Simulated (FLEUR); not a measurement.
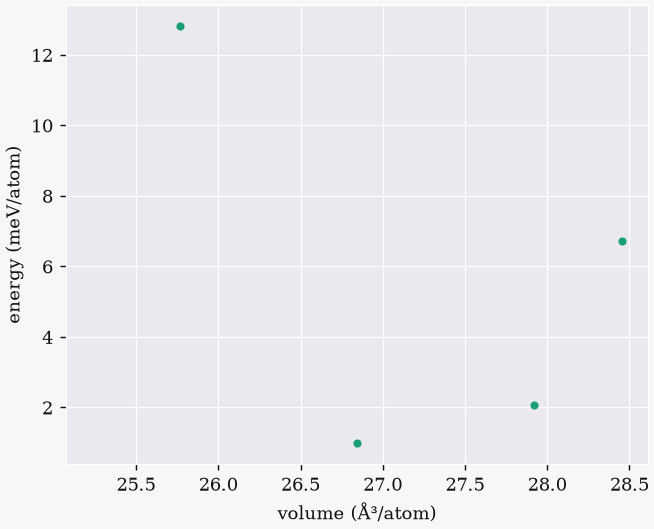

The figure shows the energy against volume for Sr₃SnO, space group Pm-3m (No. 221).

The given structure:
```yaml
crystal:
  lattice:
    - [5.12000, 0.00000, 0.00000]
    - [0.00000, 5.12000, 0.00000]
    - [0.00000, 0.00000, 5.12000]
  atoms:
    - { symbol: Sn, position: [0.00000, 0.00000, 0.00000] }
    - { symbol: Sr, position: [0.50000, 0.50000, 0.00000] }
    - { symbol: Sr, position: [0.50000, 0.00000, 0.50000] }
    - { symbol: Sr, position: [0.00000, 0.50000, 0.50000] }
    - { symbol: O, position: [0.50000, 0.50000, 0.50000] }
```

Method: all-electron LAPW DFT, no spin polarisation; energies at scaled volumes of the given cell, shape and fractions fixed, counted from the fit's minimum, third-order Birch-Murnaghan fit (FLEUR MaX-R8.1 (later development tree)). Level: Xalpha.

- k mesh: 5×5×5
- occupations: Fermi–Dirac
- smearing width: 0.05 eV
- potentials: all electron
- program settings: basis FLAPW, kmax 3.8 1/bohr

The point at volume 25.23 Å³/atom is left out of the plot. What does the calculation give there?

| volume (Å³/atom) | energy (meV/atom) |
| --- | --- |
| 25.23 | 24.45 |
